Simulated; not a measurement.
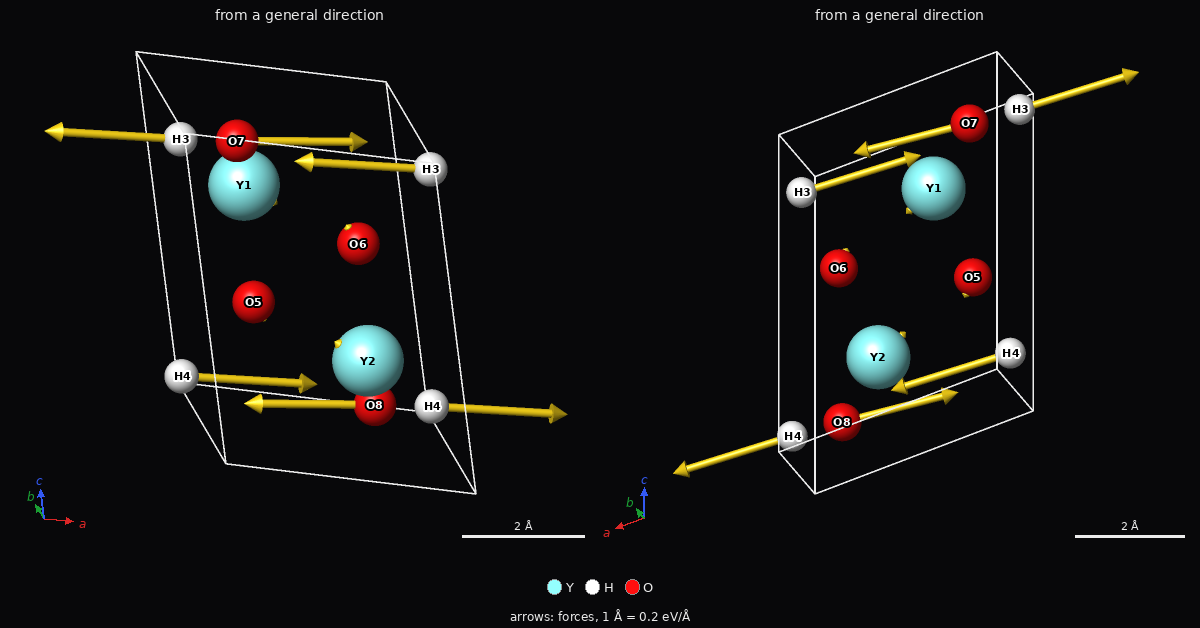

Structure drawing (spheres-only), viewed from two general directions. One simulation cell is framed, with atoms on its boundary repeated. The arrows are the computed forces on the atoms.

System: YHO₂. Electronic-structure method: DFT, PBE, plane waves, PAW. Parameters: plane waves up to 420 eV, a 6×8×4 k-point grid, Fermi-Dirac smearing of 0.02 eV, no spin polarisation.

Question: Would an optimiser stop at this geometry?

Answer: No. The atoms still feel forces of up to about 0.41 eV/Å, far above a usual threshold of 0.01 to 0.03 eV/Å.

Starting structure: a structure listed in the Materials Project. Earlier steps of the study, as a rule a relaxation of our own, may have changed the cell and positions, so they can lie some per cent off the listed ones. It went into a calculation with the program.

Time and hardware: the PBE band structure behind this (8 atoms in its input) took 6.4 s of wall time on 4 threads of Intel Xeon Platinum 8375C (Ice Lake), with a peak memory of 0.53 GiB. The host was shared, and the program was a development build.
